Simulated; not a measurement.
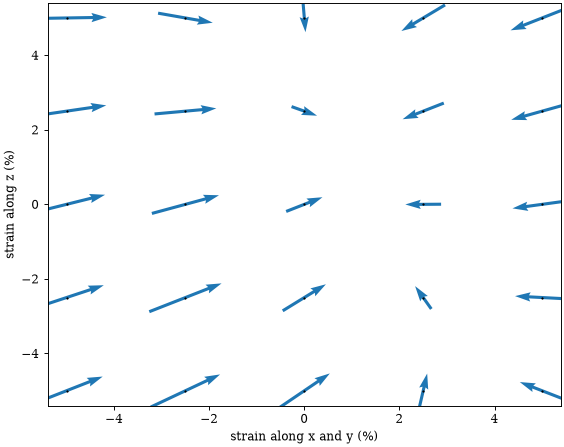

SiGe (F-43m, No. 216; 2 atoms in the cell). 
- The cell is strained homogeneously, by one strain along x and y and another along z, with fractional coordinates fixed (x, y and z along the cube axes).
- First axis: strain along x and y. Second axis: strain along z.
- Grid: 5 × 5 points.
- The reference cell is the one listed in the database, not relaxed at this level.
- Computed with DFT PBE, scalar-relativistic, plane waves, PAW. Settings: cutoff 420 eV, k-mesh 8×8×8, gaussian smearing 0.05 eV, no spin polarisation.

In the figure: dots at the grid points, arrows along the force (downhill), their lengths compressed.

> The arrows alone are given. Where is the energy lowest?

The arrows converge at about strain along x and y = 1.0 %, strain along z = 1.0 % (read from the interpolated surface).

The energy map of the same scan:

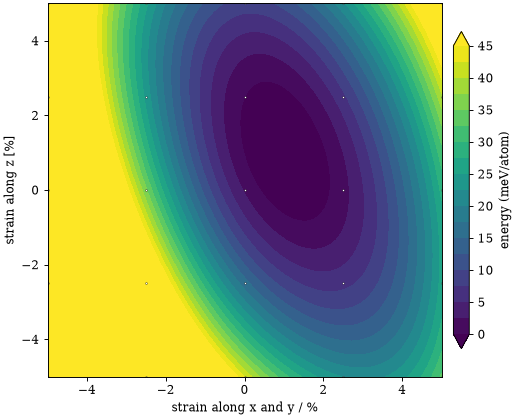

Energies are in meV/atom, from the lowest grid point; between grid points the surface is interpolated.
